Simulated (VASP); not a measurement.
The VASP input:

POSCAR:
```
Si                                      
1.0
    0.0000000000      2.7366452687      2.7366452687
    2.7366452687     -0.0000000000      2.7366452687
    2.7366452687      2.7366452687      0.0000000000
  Si            
     2
Direct
     0.7500000000000000    0.7500000000000000    0.7500000000000000
     0.5000000000000000    0.5000000000000000    0.5000000000000000
```

INCAR.step1:
```
SYSTEM = Si
  ALGO = Normal
  EDIFF = 1E-6
  ENCUT = 520
  GGA = PS
  ISIF = 2
  ISMEAR = 0
  LASPH = .True.
  LCHARG = .True.
  LREAL = .False.
  LWAVE = .False.
  NBANDS = 11
  NELM = 80
  PREC = Accurate
  SIGMA = 0.02
```

KPOINTS.step1:
```
k-points
0
Gamma
  3 3 3
  0 0 0
```

INCAR.step2:
```
SYSTEM = Si
  ALGO = Normal
  EDIFF = 1E-6
  ENCUT = 520
  GGA = PS
  ICHARG = 11
  ISIF = 2
  ISMEAR = 0
  LASPH = .True.
  LCHARG = .False.
  LREAL = .False.
  LWAVE = .False.
  NBANDS = 11
  NELM = 80
  PREC = Accurate
  SIGMA = 0.05
```

KPOINTS.step2:
```
path GXWKGLUWLK,UX
10
line-mode
reciprocal
 0.0000000000  0.0000000000  0.0000000000  G
 0.5000000000  0.0000000000  0.5000000000  X

 0.5000000000  0.0000000000  0.5000000000  X
 0.5000000000  0.2500000000  0.7500000000  W

 0.5000000000  0.2500000000  0.7500000000  W
 0.3750000000  0.3750000000  0.7500000000  K

 0.3750000000  0.3750000000  0.7500000000  K
 0.0000000000  0.0000000000  0.0000000000  G

 0.0000000000  0.0000000000  0.0000000000  G
 0.5000000000  0.5000000000  0.5000000000  L

 0.5000000000  0.5000000000  0.5000000000  L
 0.6250000000  0.2500000000  0.6250000000  U

 0.6250000000  0.2500000000  0.6250000000  U
 0.5000000000  0.2500000000  0.7500000000  W

 0.5000000000  0.2500000000  0.7500000000  W
 0.5000000000  0.5000000000  0.5000000000  L

 0.5000000000  0.5000000000  0.5000000000  L
 0.3750000000  0.3750000000  0.7500000000  K

 0.6250000000  0.2500000000  0.6250000000  U
 0.5000000000  0.0000000000  0.5000000000  X
```

System: diamond-type Si, space group Fd-3m, 2 atoms in the primitive cell.

Method: PBEsol, VASP PAW PBE potentials, release 64 (Si), no spin polarisation, no spin-orbit coupling, 3×3×3 k mesh, 520 eV cutoff, Gaussian smearing of 0.02 eV (VASP).

What will the band structure look like? The path is Γ–X–W–K–Γ–L–U–W–L–K|U–X.

The material is gapped. The gap along this path is 0.45 eV and indirect, from the valence-band top at Γ to the conduction-band bottom between Γ and X; the smallest direct gap is 2.46 eV, at Γ. Three bands meet at the valence-band top at Γ: it is triply degenerate (spin aside). The top valence band spans 3.8 eV and the lowest conduction band 3.7 eV. The direct gaps are 2.46 eV at Γ, 3.48 eV at U and 3.48 eV at K.

The k mesh is coarse (spacing up to 0.66 Å⁻¹), so the values aren't converged. The PAW data sets were made with another functional. LDA, GGA and most meta-GGA functionals understate gaps. The cell was derived from a database entry in an earlier step, so it needn't be the measured one.

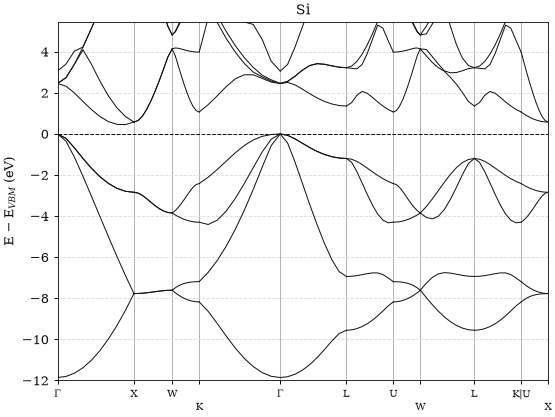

Band structure. Energies are counted from the top of the valence band.

Timing: the PBEsol band structure behind this (2 atoms in its input) took 21 s (wall time) on one MPI rank of Intel Xeon 6975P-C (Granite Rapids). Launch command: `mpirun -np 1 vasp_std > vasp.out`. The host was shared with other jobs.
